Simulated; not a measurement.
Given this structure:

```
Ti Si
1.0
     0.00000    3.63308    0.00000
     0.00000    0.00000    4.15257
     3.81279    0.00000    0.00000
Ti Si
2 2
Direct
  0.50000 0.00000 0.00000
  0.00000 0.50000 0.00000
  0.00000 0.00086 0.50000
  0.50000 0.50086 0.50000
```

Work out the structure from the coordinates.

This is TiSi. Within 0.01 Å the space group is Cmmm (No. 65), base-centred orthorhombic. With Z = 2, the cell contains 2 Ti, 2 Si. Ti bonds to eight Si and four Ti in a distorted cuboctahedral arrangement (2.63 to 2.82 Å to Si, 2.76 Å to Ti). Each Si atom is coordinated by eight Ti in a distorted cubic arrangement at 2.63 to 2.82 Å. The bonds build a three-dimensional framework.

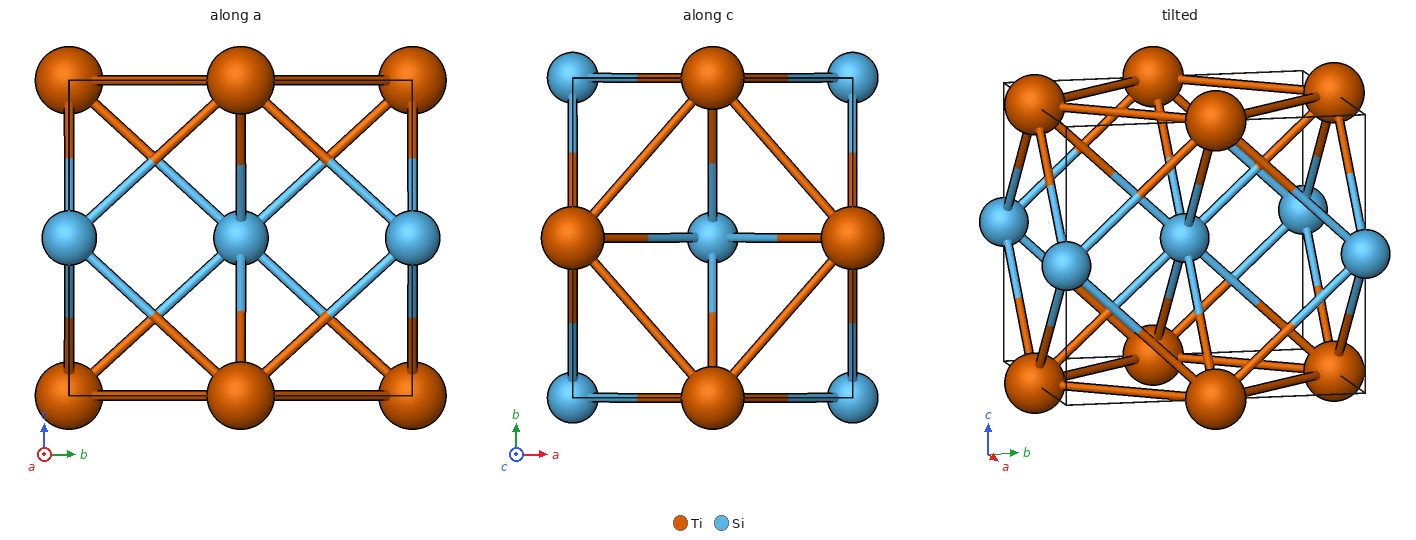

An orthographic ball-and-stick view of the structure, along the a axis, along the c axis and slightly off an axis. The frame is the drawn cell (a repeat of the simulation cell); atoms at its boundary are shown with their periodic copies. Colours: titanium orange, silicon blue.

Origin of the cell: a structure listed in the Materials Project. The geometry was optimised with DFT r2SCAN, scalar-relativistic, plane waves, PAW.

Cost: a run of the r2SCAN cell relaxation behind this (2 atoms in its input) needed 2.9 min of wall time on one thread of Intel Xeon Platinum 8375C (Ice Lake), with a peak memory of 0.74 GiB. Command: `dft run input.yaml --threads 1 --pin off --max-ram 2560MiB --backend cpu --events-out ev --progress --plain --runs-dir out`. The host was shared with other jobs. The program was a development build.
